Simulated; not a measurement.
# Band-structure calculation, with input and output: CsPbBr3 (part 1 of 2)

System: CsPbBr3 (Pnma, 20 atoms in the cell).
Method: DFT r2SCAN, scalar-relativistic, plane waves, PAW, no spin polarisation.

The structure derives from an entry of the Crystallography Open Database. Figures and captions count atoms from 1; the log counts them from 0 in places.

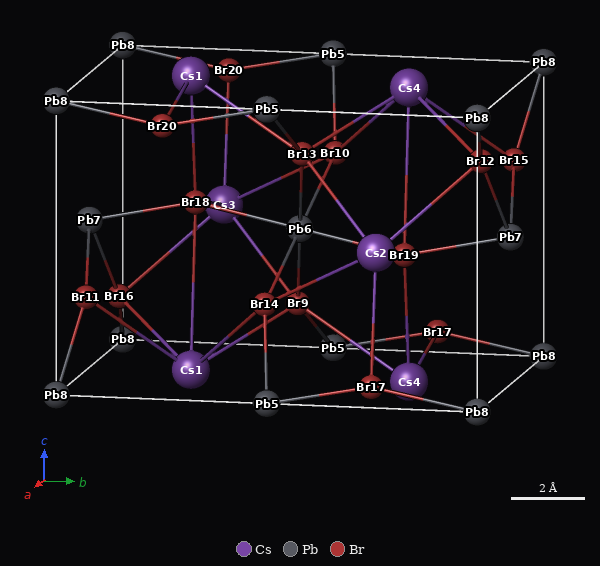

*The input geometry (ball-and-stick view of the cell of the calculation, seen slightly off an axis; atoms are numbered from 1 in the order of the input).*

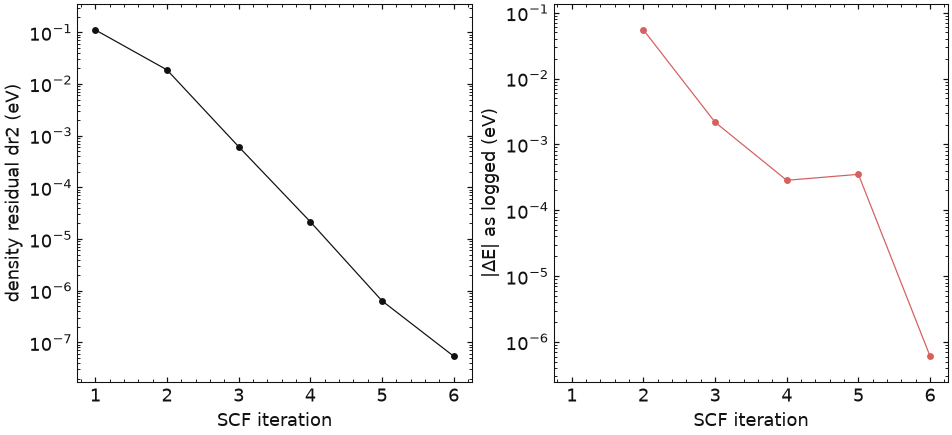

*Convergence of the self-consistent field: density residual dr2 and size of the energy change against the SCF iteration.*

The residual falls at every step.

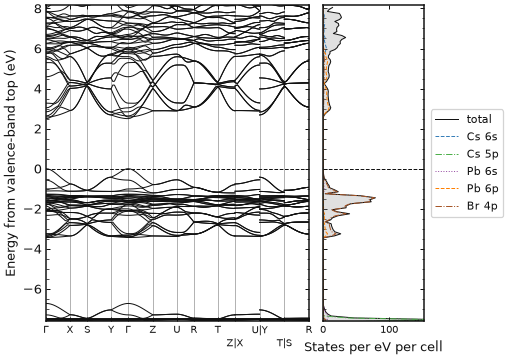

*Band structure along Γ–X–S–Y–Γ–Z–U–R–T–Z|X–U|Y–T|S–R and density of states (projected on Löwdin-orthogonalised atomic shells), with energies from the valence-band top.*

There is a gap of 2.50 eV on this path, direct, at Γ.

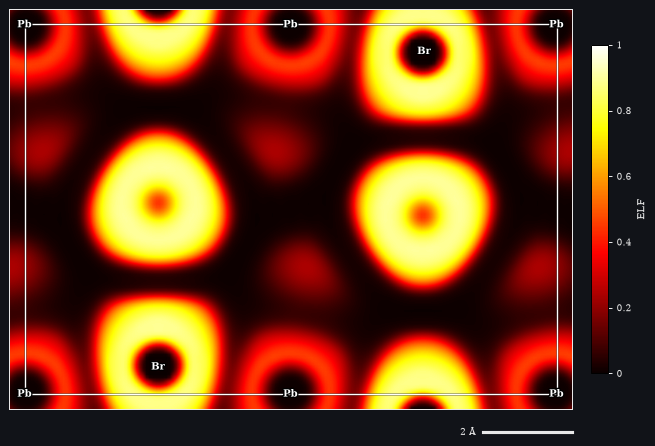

*ELF on the (100) plane of the conventional cell.*

The section cuts through Pb and Br sites. Pb–Br (3.04 Å): the ELF peaks at about 0.85 in the valence shell of Br, 0.8 Å from its nucleus, and drops to about 0.20 between the two atoms. The plotted fields are those of the smooth pseudo-waves, so they aren't physical inside the PAW spheres.

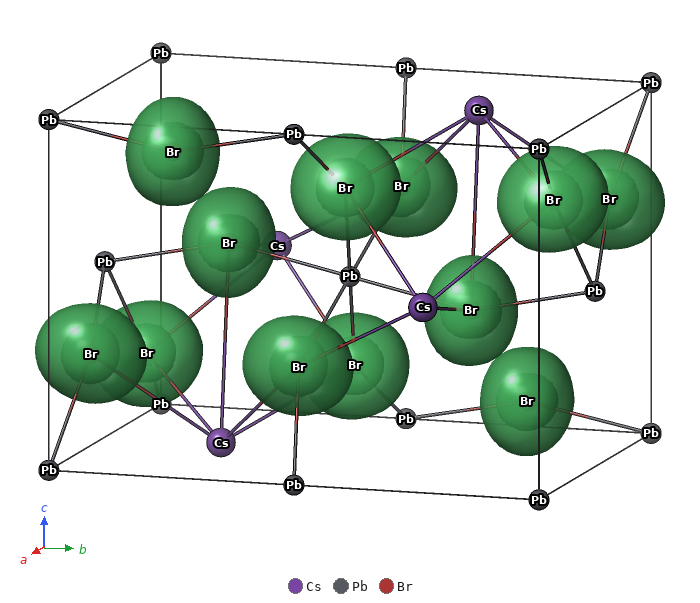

*Isosurface of the electron localisation function at 0.8 (green), seen slightly off an axis. Core shells and regions of very low density are left out. Sticks mark near contacts. The outline is the cell set on symmetry axes.*

Along the contacts the grid gives the following. Pb–Br (3.04 Å): the ELF peaks at about 0.85 in the valence shell of Br, 0.8 Å from its nucleus, and drops to about 0.20 between the two atoms.

The input and output of the run follow.

**Input file**
```yaml
crystal:
  lattice:
    - [8.5317013911, 0.0, 0.0]
    - [0.0, 11.8990968848, 0.0]
    - [0.0, 0.0, 8.261122876]
  atoms:
    - { symbol: Cs, position: [0.55758489, 0.25, 0.0165124105] }
    - { symbol: Cs, position: [0.94241511, 0.75, 0.5165124105] }
    - { symbol: Cs, position: [0.05758489, 0.25, 0.4834875895] }
    - { symbol: Cs, position: [0.44241511, 0.75, 0.9834875895] }
    - { symbol: Pb, position: [0.0, 0.5, 0.0] }
    - { symbol: Pb, position: [0.5, 0.5, 0.5] }
    - { symbol: Pb, position: [0.5, 0.0, 0.5] }
    - { symbol: Pb, position: [0.0, 0.0, 0.0] }
    - { symbol: Br, position: [0.2930930244, 0.4622548795, 0.2043915914] }
    - { symbol: Br, position: [0.2069069756, 0.5377451205, 0.7043915914] }
    - { symbol: Br, position: [0.7930930244, 0.0377451205, 0.2956084086] }
    - { symbol: Br, position: [0.7069069756, 0.9622548795, 0.7956084086] }
    - { symbol: Br, position: [0.7069069756, 0.5377451205, 0.7956084086] }
    - { symbol: Br, position: [0.7930930244, 0.4622548795, 0.2956084086] }
    - { symbol: Br, position: [0.2069069756, 0.9622548795, 0.7043915914] }
    - { symbol: Br, position: [0.2930930244, 0.0377451205, 0.2043915914] }
    - { symbol: Br, position: [0.0136797494, 0.75, 0.0728653643] }
    - { symbol: Br, position: [0.4863202506, 0.25, 0.5728653643] }
    - { symbol: Br, position: [0.5136797494, 0.75, 0.4271346357] }
    - { symbol: Br, position: [0.9863202506, 0.25, 0.9271346357] }
basis:
  ecutwfc: 500
kpoints:
  mp_grid: { grid: [4, 4, 4] }
  band_path:
    path:
      - [[0.0, 0.0, 0.0], [0.5, 0.0, 0.0], [0.5, 0.5, 0.0], [0.0, 0.5, 0.0], [0.0, 0.0, 0.0], [0.0, 0.0, 0.5], [0.5, 0.0, 0.5], [0.5, 0.5, 0.5], [0.0, 0.5, 0.5], [0.0, 0.0, 0.5]]
      - [[0.5, 0.0, 0.0], [0.5, 0.0, 0.5]]
      - [[0.0, 0.5, 0.0], [0.0, 0.5, 0.5]]
      - [[0.5, 0.5, 0.0], [0.5, 0.5, 0.5]]
    npoints: 10
hamiltonian:
  xc: r2scan
scf:
  occupations: { method: gaussian, width: 0.02 }
  n_extra_bands: 50
output:
  forces: true
  stress: true
  eigenvalues: true
  populations: true
  dos: { projected: true, de: 0.02, nscf_kmesh: { grid: [6, 6, 6] } }
  bader: false
  write_density: true
  write_potential: true
  elf: true
  volumetric_format: npy
```

Launched with:
```bash
dft run input.yaml --threads 8 --pin off --max-ram 22528MiB --backend cpu --events-out ev --progress --plain --runs-dir out
```

**Log**
```
scf.n_extra_bands = 50 over 88 filled bands (N_el = 176.0): the run solves 138 bands
Engine: dft, aarch64-unknown-linux-gnu
Pseudopotentials: kind: paw
Pseudopotential: Cs, paw, valence charge 9, recommended cutoff 500 eV (meta_gga), Cs.paw
Pseudopotential: Pb, paw, valence charge 14, recommended cutoff 500 eV (meta_gga), Pb.paw
Pseudopotential: Br, paw, valence charge 7, recommended cutoff 500 eV (meta_gga), Br.paw
Functional definition: r2SCAN
  parameter k0 = 0.174
  parameter k1 = 0.065
  parameter a1 = 4.9479
  exchange = r2scan_x(k0 = k0, k1 = k1, a1 = a1)
  correlation = r2scan_c
Crystal: 20 atoms, lattice volume = 838.665 Å³
Basis set: ecut = 500 eV, 21311 PW (Γ), exchange–correlation on 256×360×256 points (64 copies of the dense FFT grid, shifted against one another)
Bands: 138, of which v1, the nominal top of the filled ones, is band 88 counted from 1 (87 counted from 0)
Symmetry: 8 space group operations
Space group: Pnma (ITA 62), of the structure as read, at distance tolerance 9.4e-5 Å
k-points: 27 of 64
Non-local potential: Cs, projectors of the file, l = 0: 3, l = 1: 2, l = 2: 2, l = 3: 2
Non-local potential: Pb, projectors of the file, l = 0: 2, l = 1: 2, l = 2: 2, l = 3: 2
Non-local potential: Br, projectors of the file, l = 0: 2, l = 1: 2, l = 2: 2
PAW form: soft (Blöchl's): semilocal exchange-correlation on the pseudo side does not see the compensation charge
PAW frozen core: Cs, regenerated for the run's functional (the file was generated under x = pbe(κ = 0.804, μ = 0.2195149727645171), c = pbe(β = 0.06672455060314922))
PAW frozen core: Pb, regenerated for the run's functional (the file was generated under x = pbe(κ = 0.804, μ = 0.2195149727645171), c = pbe(β = 0.06672455060314922))
PAW frozen core: Br, regenerated for the run's functional (the file was generated under x = pbe(κ = 0.804, μ = 0.2195149727645171), c = pbe(β = 0.06672455060314922))
PAW one-centre angular grid: Cs, 302 points (default); XC on 160 Gauss nodes
PAW one-centre angular grid: Pb, 590 points (default); XC on 160 Gauss nodes
PAW one-centre angular grid: Br, 302 points (default); XC on 160 Gauss nodes
Initial density: superposition of atomic densities (neutral atoms: chi_scale 0, normalization atom), corrected by the library's trained network
Initial wavefunctions: pseudopotential atomic-orbital guess
Functional: x = r2scan, c = r2scan; τ floored in thin density (d = 2e-4 eV/Å³)
SCF iter   1: F=—  HF=-103971.268488 eV  |F-HF|=—  |Δ(HF+E_count)|=         —  Δρ=3.39e-3  dr2=1.11e-1  dr2_τ=3.46e-2  ethr=1.77e-3  ⟨swp⟩=7.4  Hψ=19561  notcnv=0  defer=737
preconditioner: auto → Resta (q_TF=auto, 2.103 Å⁻¹)  ε∞=2.2  [insulator: Δε(μ)=2.537 eV  Ē_g=15.092 eV  σ=0.020 eV  W_gap=1.00  n_scr=122 (ndim 8)  ℏωp=16.6 eV  f_vac=0.089  D(μ)=0.00/eV (n_scr^D=0)  ε∞_Penn≈2.2]
SCF iter   2: F=—  HF=-103971.323187 eV  |F-HF|=—  |Δ(HF+E_count)|=   5.47e-2  Δρ=1.34e-3  dr2=1.87e-2  dr2_τ=8.99e-4  ethr=6.32e-5  ⟨swp⟩=2.0  Hψ=6833  notcnv=0  defer=1186
SCF iter   3: F=—  HF=-103971.321014 eV  |F-HF|=—  |Δ(HF+E_count)|=   2.17e-3  Δρ=2.73e-4  dr2=6.12e-4  dr2_τ=4.46e-5  ethr=1.06e-5  ⟨swp⟩=2.0  Hψ=5080  notcnv=0  defer=1186
SCF iter   4: F=—  HF=-103971.321299 eV  |F-HF|=—  |Δ(HF+E_count)|=   2.85e-4  Δρ=5.81e-5  dr2=2.16e-5  dr2_τ=1.21e-6  ethr=3.48e-7  ⟨swp⟩=2.0  Hψ=4912  notcnv=0  defer=1186
SCF iter   5: F=—  HF=-103971.321650 eV  |F-HF|=—  |Δ(HF+E_count)|=   3.51e-4  Δρ=7.07e-6  dr2=6.39e-7  dr2_τ=2.43e-8  ethr=1.23e-8  ⟨swp⟩=2.0  Hψ=4819  notcnv=0  defer=1186
SCF iter   6: F=-103971.321650 eV  HF=-103971.321650 eV  |F-HF|=2.26e-8  |Δ(HF+E_count)|=   6.10e-7  Δρ=2.44e-6  dr2=5.43e-8  dr2_τ=7.38e-9  ethr=5.68e-11  ⟨swp⟩=21.9  Hψ=38560  notcnv=0
SCF 1 converged in 6 iterations: F = -103971.321650 eV  dr2 = 5.43e-8
  greatest PAW one-centre occupation: 0.981 electrons in one spin orbital (limit 2), on the Pb atom at site 6 (counted from 0), in its partial waves of l = 2
NSCF: frozen V_eff on 124 k-points
NSCF: frozen V_eff on 64 k-points
SCF converged after 6 iterations
Free energy (F): -103971.321650 eV
Harris-Foulkes:  -103971.321650 eV  (|F-HF|=2.26e-8)
Internal energy: -103971.321650 eV  (E = F + TS)
E sigma→0 (E₀):  -103971.321650 eV
Fermi energy:    3.727652 eV
--- Per-component energies (eV) ---
  E_band       = -1127.813034
  E_kinetic    = 3314.973729
  E_local      = -10568.732382  (includes V_loc(G=0)·N_el)
  E_nonlocal   = 2358.153599
  E_hartree    = 3846.951881
  E_xc         = -4495.802116
  E_vxc        = -2510.419973  (∫ρ·V_xc dr)
  E_paw        = -89336.036551  (= ΣΔE_a)
  E_vpaw       = -1555.701444  (= ΣTr[D̂ρ^β])
  E_aug_tail   = 0.000074  (compensation charges beyond the density's cutoff)
  E_vtau       = 140.007925  (kinetic-family band-sum trace: ∫τ·v_τ [+ j·A + Jᵃ·Aᵃ] dr)
  E_ewald      = -9092.993086
  E_core_change = 2.163202  (= ΣΔE_core)
  E_smearing   = -0.000000  (= −TS)
  E_closure    = 0.000000  (closes the sum)
  Σ components = -103971.321650   (vs F -103971.321650, Δ=0.00e0)
--- Forces (eV/Å), atoms counted from 1 ---
  atom   1  Cs     0.00861982     0.00000000     0.00647717
  atom   2  Cs    -0.00861982     0.00000000     0.00647717
  atom   3  Cs     0.00861982    -0.00000000    -0.00647717
  atom   4  Cs    -0.00861982    -0.00000000    -0.00647717
  atom   5  Pb     0.00000000     0.00000000     0.00000000
  atom   6  Pb    -0.00000000     0.00000000     0.00000000
  atom   7  Pb    -0.00000000     0.00000000     0.00000000
  atom   8  Pb     0.00000000     0.00000000    -0.00000000
  atom   9  Br    -0.01189473     0.01699456     0.01371590
  atom  10  Br     0.01189473    -0.01699456     0.01371590
  atom  11  Br    -0.01189473    -0.01699456    -0.01371590
  atom  12  Br     0.01189473     0.01699456    -0.01371590
  atom  13  Br     0.01189473    -0.01699456    -0.01371590
  atom  14  Br    -0.01189473     0.01699456    -0.01371590
  atom  15  Br     0.01189473     0.01699456     0.01371590
  atom  16  Br    -0.01189473    -0.01699456     0.01371590
  atom  17  Br    -0.00728617     0.00000000    -0.03274256
  atom  18  Br     0.00728617     0.00000000    -0.03274256
  atom  19  Br    -0.00728617    -0.00000000     0.03274256
  atom  20  Br     0.00728617     0.00000000     0.03274256
  max |Σ_I F_I| component: 1.39e-17 eV/Å
--- Stress (GPa, compression-positive) ---
       -0.651540       0.000000       0.000000
        0.000000      -0.688490       0.000000
        0.000000       0.000000      -0.639763
  P = ⅓ Tr σ = -0.6599 GPa (-6.599 kbar)
--- Band table (eV; the first three rows and the last of 27) ---
```

The r2SCAN single point behind this (20 atoms in its input) took 4.6 min of wall time on 8 threads of Arm Neoverse V2, with a peak memory of 13 GiB. The host was shared, so the time is rough. The program was a development build.
